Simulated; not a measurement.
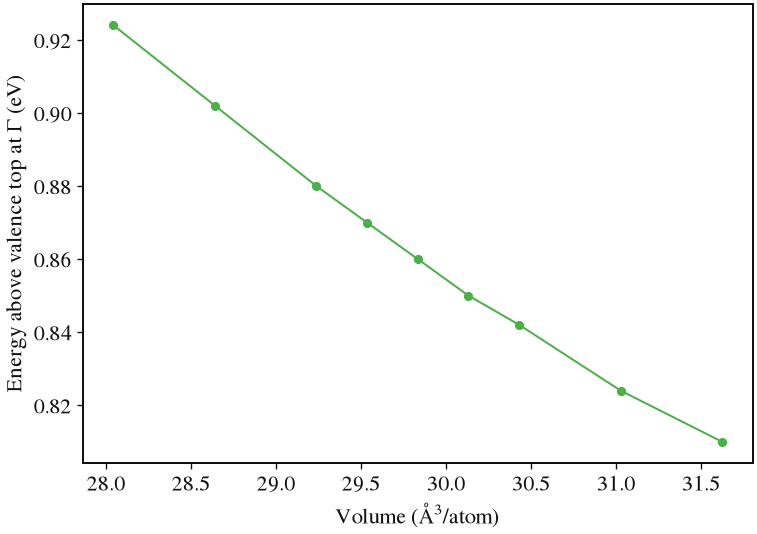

Lowest conduction level at Γ, counted from the valence-band top at Γ.

System: CuI, space group Cmcm (No. 63), 4 atoms in the primitive cell. The cell is scaled at fixed shape and fractional positions. At 29.83 Å³/atom, a = 5.26 Å, b = 5.26 Å, c = 4.31 Å, α = 90.00°, β = 90.00°, γ = 89.66°. Level of theory: LDA, built-in PAW set, no spin polarisation, no spin-orbit coupling, 5×5×6 k mesh, 420 eV cutoff, Fermi-Dirac smearing of 0.02 eV.

Q: How does this level move from 28.04 Å³/atom to 31.62 Å³/atom?

A: Γ falls by 0.11 eV.

Q: What is the deformation potential dE/d ln V?

A: A straight line against ln V has a slope of −1.0 eV at Γ.

The values:
| volume | Γ (eV) | pressure (GPa) |
| --- | --- | --- |
| 28.04 Å³/atom | 0.92 | −0.6 |
| 28.64 Å³/atom | 0.90 | −1.5 |
| 29.24 Å³/atom | 0.88 | −2.3 |
| 29.54 Å³/atom | 0.87 | −2.7 |
| 29.83 Å³/atom | 0.86 | −3.0 |
| 30.13 Å³/atom | 0.85 | −3.4 |
| 30.43 Å³/atom | 0.84 | −3.7 |
| 31.03 Å³/atom | 0.82 | −4.2 |
| 31.62 Å³/atom | 0.81 | −4.7 |

The PAW data sets were made with another functional. Spin-orbit coupling is left out, which matters for I. LDA, GGA and most meta-GGA functionals understate gaps. The usual form of CuI is zincblende. A mesh with an odd division misses points of the zone boundary, where a smaller gap can lie.

Cost: 9 timed runs behind this (inputs of 4 atoms) needed 12 to 59 s of wall time each (median 14 s), on one thread of Arm Neoverse V2. Launch command: `dft run input.yaml --threads 1 --pin off --max-ram 6144MiB --backend cpu --events-out ev --progress --plain --runs-dir out`. The hosts were shared, and the program was a development build.
